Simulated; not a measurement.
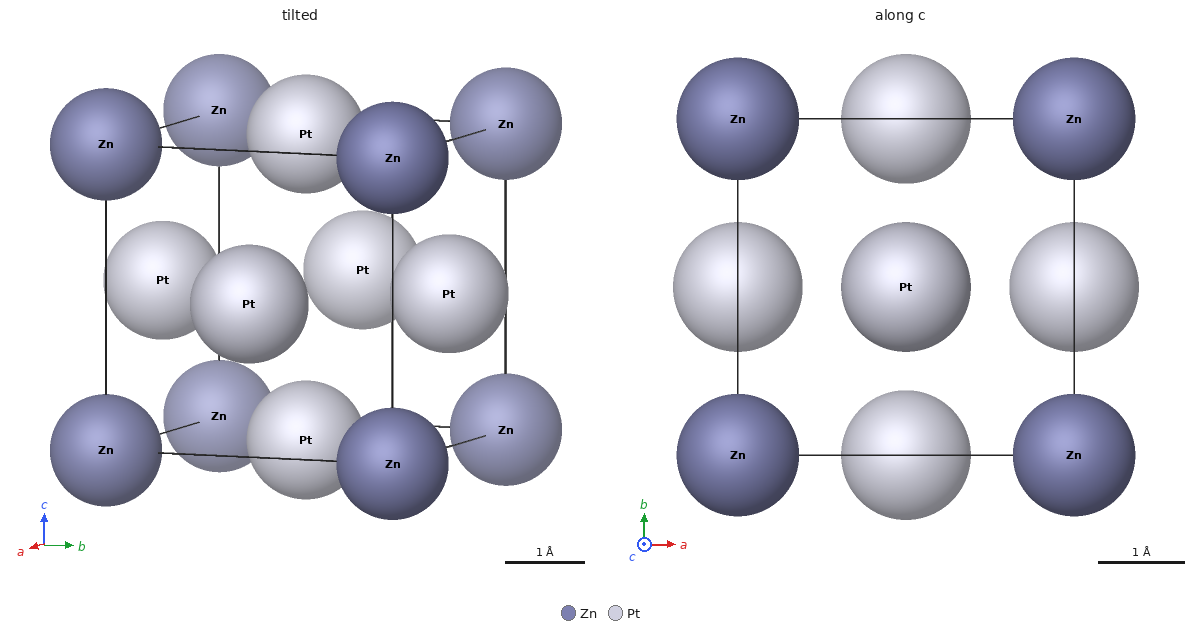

The crystal in a spheres-only representation, seen slightly off an axis and along the c axis. Lines trace the edges of the conventional unit cell.

ZnPt3, Cu₃Au (L1₂) type, space group Pm-3m (No. 221), a = 3.929 Å, b = 3.929 Å, c = 3.929 Å, α = 90.00°, β = 90.00°, γ = 90.00°. It goes back to a structure as deposited in the Crystallography Open Database. Earlier steps of the study may have refined or changed the cell and positions. It went into a calculation with the program.

This one geometry was computed with an electronic-structure code (DFT, plane waves, PAW) at four levels of theory: PBE, PBEsol, PBE with spin-orbit coupling and r2SCAN.

> Which level gives the highest pressure at this volume, and what does that say about its equilibrium volume?

Highest: PBE (0.0 GPa) and PBE with spin-orbit coupling (0.0 GPa), which points to the largest equilibrium volume. Lowest, with the smallest volume: PBEsol (-9.2 GPa). Levels within 0.5 GPa of each other can't be told apart.

> How does the band gap change with the level of theory?

All levels give a metal.

> Collect the results in a table.

| level | cutoff (eV) | k-mesh of the run's cell | gap (eV) | pressure (GPa) |
| --- | --- | --- | --- | --- |
| PBE | 420 | 12×12×12 | metal | 0.0 |
| PBEsol | 420 | 12×12×12 | metal | -9.2 |
| PBE with spin-orbit coupling | 420 | 12×12×12 | metal | 0.0 |
| r2SCAN | 500 | 12×12×12 | metal | -5.7 |

Gaps are taken on the k-mesh or band path of each run.

Wall time of the runs with 4 atoms in the input: PBE single point, 59 s; PBEsol single point, 60 s; r2SCAN single point, 1.7 min; PBE single point with spin-orbit coupling, 2.9 min. They ran on one thread of Arm Neoverse V1. Launch command: `dft run input.yaml --threads 1 --pin off --max-ram 2560MiB --backend cpu --events-out ev --progress --plain --runs-dir out`. Each time covers all that its run computed. The hosts were shared, and the program was a development build.
